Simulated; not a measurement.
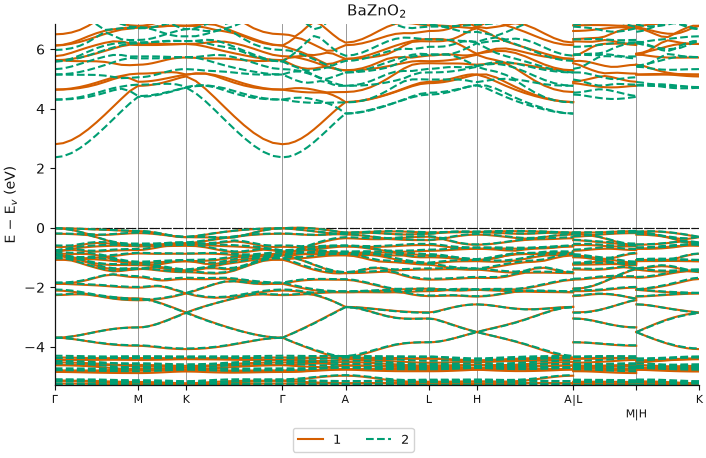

Band structures of BaZnO2, space group P3_121 (No. 152), 12 atoms in the cell, by two methods on the same cell. Each is counted from its own valence-band top.

### Which curve is which? The methods: PBE, r2SCAN.

1 is r2SCAN; 2 is PBE. r2SCAN gives a gap of 2.81 eV along the path and PBE gives a gap of 2.37 eV along the path.

Settings. r2SCAN: DFT r2SCAN, scalar-relativistic, plane waves, PAW, no spin polarisation, 6×6×4 k mesh, 500 eV cutoff. PBE: DFT PBE, scalar-relativistic, plane waves, PAW, no spin polarisation, 6×6×4 k mesh, 420 eV cutoff.

Time and hardware: of two timed runs behind this (inputs of 12 atoms), the shorter needed 62 s of wall time and the longer 1.7 min, on 2 threads (processor not recorded). The program was a development build.
